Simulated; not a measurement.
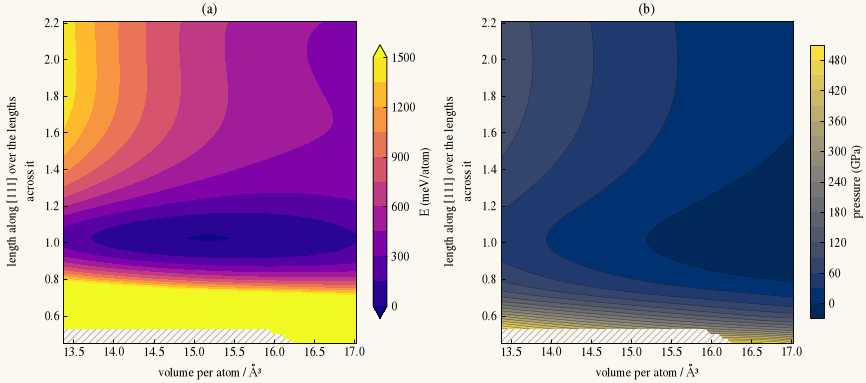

Pt (Im-3m, No. 229; 1 atom in the cell). 
- The energy is mapped over volume and the cell's shape.
- Coordinates scanned: (1) volume per atom; (2) length along [111] over the lengths across it, relative to the cubic cell.
- Nothing is relaxed (symmetry fixes all fractional coordinates).
- The grid has 7 × 9 points. At 5 points there is no value (left out of the scan, as a rule where atoms come close).
- Points are written as (first, second).
- All energies are given in meV/atom relative to the lowest grid point.
- Theory: DFT PBEsol, scalar-relativistic, plane waves, PAW. Settings: cutoff 420 eV, k-mesh 22×22×22, gaussian smearing 0.15 eV, no spin polarisation.

Panel (a) is the energy; panel (b) is the computed pressure, in GPa.

In the figure: filled contours, one colour for all values above the top of the scale, hatched blanks where no value was computed. Between grid points the surface is interpolated.

### How does the pressure vary over the map, and what is it at the lowest grid point?

Leaving out the highest fifth of the energies, it runs from −23 GPa at (17.02 Å³, 1.000) [bcc] to 108 GPa at (13.38 Å³, 1.813). At the lowest grid point, (15.20 Å³, 1.000) [bcc], it is 0 GPa. The pressure is minus the slope of the energy with volume, so it vanishes at the true minimum, which need not be a grid point.

| second ↓, first → | 13.38 | 13.98 | 14.59 | 15.20 | 15.81 | 16.41 | 17.02 |
| --- | --- | --- | --- | --- | --- | --- | --- |
| 2.211 | 108 | 79 | 57 | 39 | 24 | 12 | 3 |
| 1.813 | 108 | 80 | 57 | 39 | 24 | 13 | 3 |
| 1.487 | 93 | 67 | 46 | 29 | 16 | 5 | −3 |
| 1.219 | 67 | 44 | 26 | 12 | 1 | −8 | −15 |
| 1.000 | 50 | 29 | 13 | 0 | −10 | −17 | −23 |
| 0.820 | 79 | 55 | 36 | 21 | 9 | −1 | −8 |
| 0.672 | 188 | 150 | 120 | 95 | 75 | 58 | 45 |
| 0.551 | 433 | 369 | 315 | 270 | 231 | 198 | 170 |
| 0.452 | – | – | – | – | – | 490 | 435 |

PAW datasets: the set soft_1.

The run behind this took 7.9 min on one thread of Intel Xeon Platinum 8488C (Sapphire Rapids). The command was `dft run input.yaml --threads 1 --pin off --max-ram 2048MiB --backend cpu --events-out ev --progress --plain --runs-dir out`. The host was shared, so the time is rough. The program was a development build.
